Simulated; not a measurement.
## Electronic structure of Ta₃N₅ in real space

```
CELL_PARAMETERS angstrom
3.87776 0.00000 0.00000
0.00000 10.21605 0.00000
0.00000 0.00000 10.23780
ATOMIC_POSITIONS crystal
Ta 0.00000 0.19878 0.75000
Ta 0.50000 0.69878 0.75000
Ta 0.00000 0.80122 0.25000
Ta 0.50000 0.30122 0.25000
Ta 0.00000 0.13371 0.05930
Ta 0.50000 0.63371 0.05930
Ta 0.00000 0.86629 0.55930
Ta 0.50000 0.36629 0.55930
Ta 0.00000 0.86629 0.94070
Ta 0.50000 0.36629 0.94070
Ta 0.00000 0.13371 0.44070
Ta 0.50000 0.63371 0.44070
N 0.00000 0.76415 0.75000
N 0.50000 0.26415 0.75000
N 0.00000 0.23585 0.25000
N 0.50000 0.73585 0.25000
N 0.00000 0.04700 0.61992
N 0.50000 0.54700 0.61992
N 0.00000 0.95300 0.11992
N 0.50000 0.45300 0.11992
N 0.00000 0.95300 0.38008
N 0.50000 0.45300 0.38008
N 0.00000 0.04700 0.88008
N 0.50000 0.54700 0.88008
N 0.00000 0.30870 0.57330
N 0.50000 0.80870 0.57330
N 0.00000 0.69130 0.07330
N 0.50000 0.19130 0.07330
N 0.00000 0.69130 0.42670
N 0.50000 0.19130 0.42670
N 0.00000 0.30870 0.92670
N 0.50000 0.80870 0.92670
```

Space group Cmcm.

Method: DFT PBEsol, scalar-relativistic, plane waves, PAW.

In a PAW calculation such maps are meaningful between the atoms, not at the nuclei.

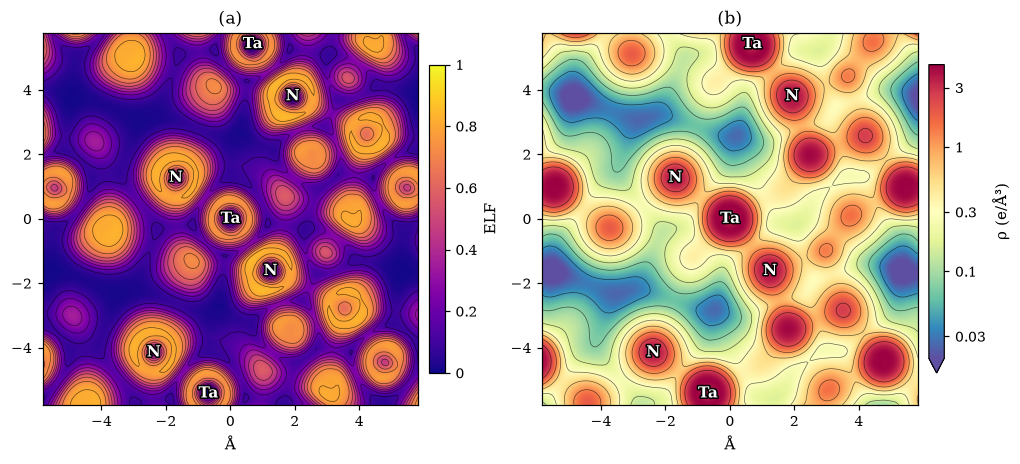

Figure 1. (a) ELF; (b) valence charge density (pseudo) on the (111) plane of the conventional cell.

> What do the fields say about this system?

The plane passes through Ta and N nuclei.
Atoms just off the plane (Ta, 0.4 Å away and N, 0.4 Å away) can leave unmarked features too.
Ta–N (2.04 Å): ρ at the midpoint is about 0.86 e/Å³; the ELF peaks at about 0.85 in the valence shell of N, 0.6 Å from its nucleus, and drops to about 0.25 between the two atoms; no localised pair shows between them.
Ta–N (2.13 Å): the density is about 0.7 e/Å³ at the midpoint; the ELF peaks at about 0.80 in the valence shell of N, 0.7 Å from its nucleus, and is about 0.25 at the midpoint: no shared electron pair shows on this line.
Between the atoms the lowest density in this plane is 0.02 e/Å³.
The features right at Ta lie inside the PAW spheres, where the map follows smoothed inner orbitals and isn't to be read closely.

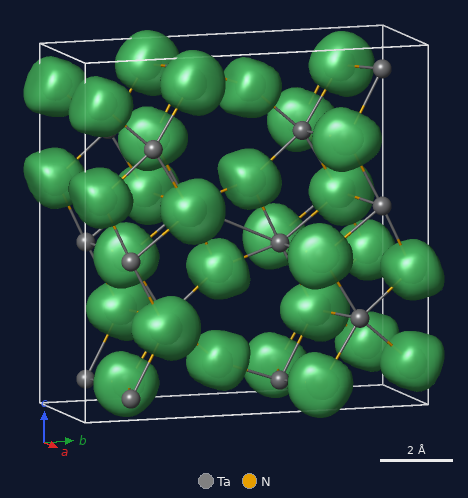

Figure 2. Isosurface of the electron localisation function at 0.7 (green), seen slightly off an axis. Core shells and regions of very low density are left out. Sticks mark near contacts.

> Where are the electrons localised?

The ELF exceeds this value in 20 regions wrapped around N (the valence shell of each), counted in one cell of 32 atoms. Regions shared between cells count once. Profiles from the grid: Ta–N (1.95 Å): the ELF peaks at about 0.85 in the valence shell of N, 0.6 Å from its nucleus, and drops to about 0.30 between the two atoms. Ta–Ta (2.99 Å): the ELF is about 0.20 at the midpoint: no localised pair shows between them.

> Does the calculation give a band gap?

It is gapped, with a Kohn–Sham gap of 1.2 eV on the k-point mesh (the band edges may lie off the mesh, which would make the gap smaller).

A run of the PBEsol cell relaxation behind this (16 atoms in its input) took 72 s of wall time on 8 threads of Intel Xeon Platinum 8488C (Sapphire Rapids), with a peak memory of 1.5 GiB. Launch command: `dft run input.yaml --threads 8 --pin off --max-ram 22528MiB --backend cpu --events-out ev --progress --plain --runs-dir out`. The host was shared with other jobs. The program was a development build.
